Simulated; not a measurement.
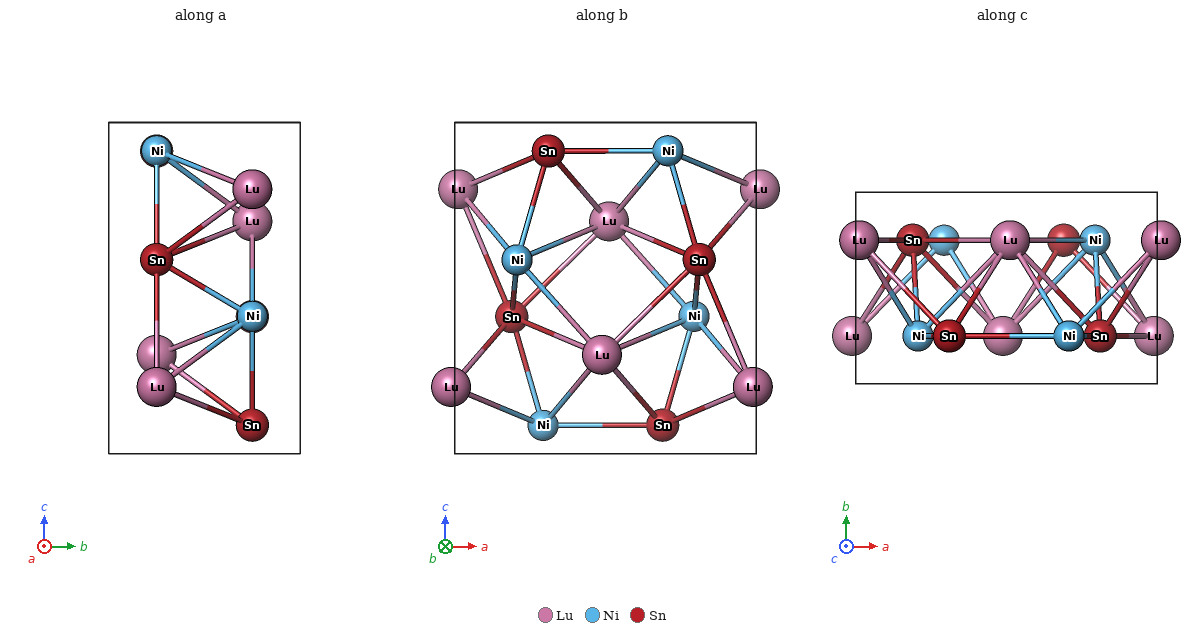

View along the a axis, along the b axis and along the c axis, drawn as a ball-and-stick model. The conventional unit cell is outlined; an atom on or near a face, edge or corner is repeated at each equivalent position.

The bonds drawn are Lu–Ni up to 3.28 Å, Lu–Sn up to 3.35 Å, Ni–Sn up to 2.87 Å (cut-off distances).

What is the formula unit?

Answer. LuNiSn. The cell holds 4 Lu, 4 Ni, 4 Sn, counting shared atoms by their share.

State the lattice type.

Answer. Primitive orthorhombic.

Which space group does it belong to?

Answer. Pnma (No. 62), with Lu on 4c, Ni on 4c and Sn on 4c.

Provenance: a structure listed in the Materials Project, with elements exchanged, so it need not be a known form of the compound. Earlier steps of the study, as a rule a relaxation of our own, may have changed the cell and positions, so they can lie some per cent off the listed ones. The program was used for an electronic-structure calculation on it.

Cost: a run of the PBE single point behind this (12 atoms in its input) took 29 s of wall time on 8 threads of AMD EPYC 7R43 (Zen 3), with a peak memory of 2.3 GiB. The host was shared, and the program was a development build.
